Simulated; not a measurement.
**A series of single points on ZnPd**

System: ZnPd (P4/mmm, 2 atoms in the cell).
Method: DFT r2SCAN, scalar-relativistic, plane waves, PAW, no spin polarisation.

The 5 runs differ only in the geometry, by a strain of the cell at fixed fractional positions. Against run 3, the strain is εzz = η. The structure derives from an entry of the Crystallography Open Database.

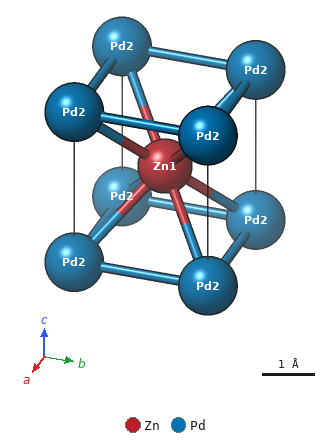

Figure 1. The structure of run 3 (ball-and-stick view of the cell of the calculation, seen at an oblique angle; atoms are numbered from 1 in the order of the input).

**Input of run 3**
```yaml
crystal:
  lattice:
    - [2.7541809128, 0.0, 0.0]
    - [0.0, 2.7541809128, 0.0]
    - [0.0, 0.0, 3.346]
  atoms:
    - { symbol: Zn, position: [0.5, 0.5, 0.5] }
    - { symbol: Pd, position: [0.0, 0.0, 0.0] }
basis:
  ecutwfc: 500
kpoints:
  mp_grid: { grid: [16, 16, 14] }
hamiltonian:
  xc: r2scan
scf:
  occupations: { method: gaussian, width: 0.15 }
output:
  forces: true
  stress: true
  eigenvalues: true
```

Run 4 differs from it as follows:
```diff
-    - [0.0, 0.0, 3.346]
+    - [0.0, 0.0, 3.42965]
```

**Results, with one run withheld**

```tsv
run	strain parameter η (%)	free energy per atom, from the lowest run given (meV)	pressure (GPa)
1	−5.0000	135.06	33.39
2	−2.5000	78.93	25.78
3	0.0000	38.91	19.22
4	2.5000	?	?
5	5.0000	0.00	8.65
```

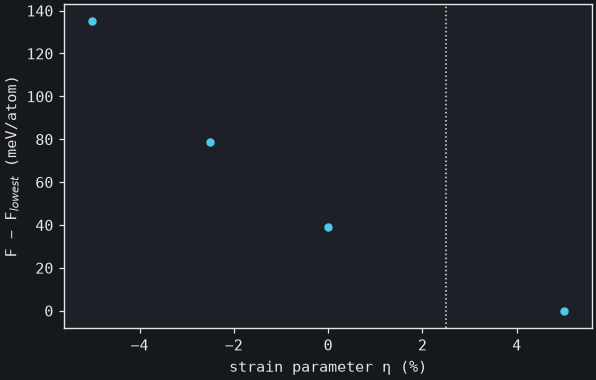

Figure 2. Free energy per atom of the runs given; the dotted line marks run 4.

Estimate the energy of run 4 from the others.

A quadratic polynomial in the coordinate, fitted to the 4 runs given, misses them by at most 0.52 meV per atom. With x = η + 0.6250, it reads F = 47.394 − 14.927 x + 1.1579 x² (meV per atom). At run 4 it gives 12.05 meV per atom, and the run itself gives 13.18. The fit has no minimum inside this range.

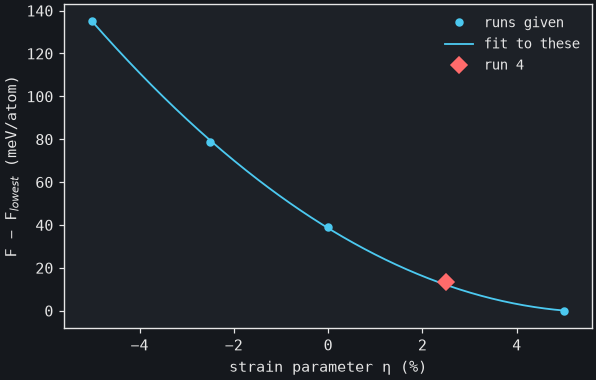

Figure 3. The fit and the withheld run.

**Output, shortened to warnings, some set-up lines, iterations and results (run 4)**
```
Basis set: ecut = 500 eV, 637 PW (Γ), exchange–correlation on 96×96×108 points (64 copies of the dense FFT grid, shifted against one another)
Symmetry: 16 space group operations
k-points: 360 of 3584
Initial density: superposition of atomic densities (neutral atoms: chi_scale 0, normalization atom), corrected by the library's trained network
[...]
SCF iter   1: F=—  HF=-10312.522157 eV  |F-HF|=—  |Δ(HF+E_count)|=         —  Δρ=1.97e-2  dr2=4.87e-2  dr2_τ=1.01e-2  ethr=1.77e-3  ⟨swp⟩=5.1  Hψ=30899  notcnv=0
SCF iter   2: F=—  HF=-10312.524937 eV  |F-HF|=—  |Δ(HF+E_count)|=   2.78e-3  Δρ=6.12e-3  dr2=4.63e-3  dr2_τ=5.13e-4  ethr=1.62e-4  ⟨swp⟩=2.0  Hψ=14987  notcnv=0  defer=38
SCF iter   3: F=—  HF=-10312.524028 eV  |F-HF|=—  |Δ(HF+E_count)|=   9.08e-4  Δρ=4.95e-3  dr2=3.32e-3  dr2_τ=1.20e-4  ethr=1.54e-5  ⟨swp⟩=2.0  Hψ=10807  notcnv=0  defer=38
SCF iter   4: F=—  HF=-10312.523837 eV  |F-HF|=—  |Δ(HF+E_count)|=   1.91e-4  Δρ=2.93e-3  dr2=2.85e-3  dr2_τ=2.13e-4  ethr=1.11e-5  ⟨swp⟩=2.0  Hψ=11705  notcnv=0  defer=38
SCF iter   5: F=—  HF=-10312.523150 eV  |F-HF|=—  |Δ(HF+E_count)|=   6.87e-4  Δρ=2.06e-4  dr2=3.26e-6  dr2_τ=3.32e-7  ethr=9.51e-6  ⟨swp⟩=1.3  Hψ=9942  notcnv=0  defer=38
SCF iter   6: F=—  HF=-10312.523173 eV  |F-HF|=—  |Δ(HF+E_count)|=   2.25e-5  Δρ=9.36e-5  dr2=1.46e-6  dr2_τ=9.26e-8  ethr=1.09e-8  ⟨swp⟩=2.2  Hψ=12408  notcnv=0  defer=38
SCF iter   7: F=—  HF=-10312.523173 eV  |F-HF|=—  |Δ(HF+E_count)|=   6.72e-7  Δρ=2.45e-5  dr2=7.80e-8  dr2_τ=1.20e-8  ethr=3.33e-10  ⟨swp⟩=4.7  Hψ=32395  notcnv=0
SCF iter   8: F=-10312.523173 eV  HF=-10312.523173 eV  |F-HF|=6.44e-10  |Δ(HF+E_count)|=   1.36e-7  Δρ=4.22e-6  dr2=2.66e-9  dr2_τ=4.76e-10  ethr=2.60e-10  ⟨swp⟩=4.6  …
SCF 1 converged in 8 iterations: F = -10312.523173 eV  dr2 = 2.66e-9
SCF converged after 8 iterations
Free energy (F): -10312.523173 eV
Harris-Foulkes:  -10312.523173 eV  (|F-HF|=6.44e-10)
Internal energy: -10312.518577 eV  (E = F + TS)
E sigma→0 (E₀):  -10312.520875 eV
Entropy (-TS):   -0.004597 eV (-2.298 meV/atom)
Fermi energy:    18.269722 eV
--- Per-component energies (eV) ---
  E_band       = -61.720439
  E_kinetic    = 650.427976
  E_local      = -3128.243225  (includes V_loc(G=0)·N_el)
  E_nonlocal   = 832.255205
  E_hartree    = 1303.815517
  E_xc         = -287.197944
  E_vxc        = -290.914197  (∫ρ·V_xc dr)
  E_paw        = -5619.444137  (= ΣΔE_a)
  E_vpaw       = -753.517340  (= ΣTr[D̂ρ^β])
  E_aug_tail   = 0.000043  (compensation charges beyond the density's cutoff)
  E_vtau       = 20.640687  (kinetic-family band-sum trace: ∫τ·v_τ [+ j·A + Jᵃ·Aᵃ] dr)
  E_ewald      = -4063.497306
  E_core_change = -0.634705  (= ΣΔE_core)
  E_smearing   = -0.004597  (= −TS)
  E_closure    = -0.000000  (closes the sum)
  Σ components = -10312.523173   (vs F -10312.523173, Δ=0.00e0)
--- Forces (eV/Å), atoms counted from 1 ---
  atom   1  Zn     0.00000000     0.00000000     0.00000000
  atom   2  Pd    -0.00000000     0.00000000     0.00000000
  max |Σ_I F_I| component: 2.56e-30 eV/Å
--- Stress (GPa, compression-positive) ---
       15.488596       0.000000       0.000000
        0.000000      15.488596       0.000000
        0.000000       0.000000       9.700022
  P = ⅓ Tr σ = 13.5591 GPa (135.591 kbar)
```

Run times: 5 timed runs behind this (r2SCAN single point; inputs of 2 atoms) needed 8.2 to 11 s of wall time each (median 9.5 s), on one thread (processor not recorded). The program was a development build.
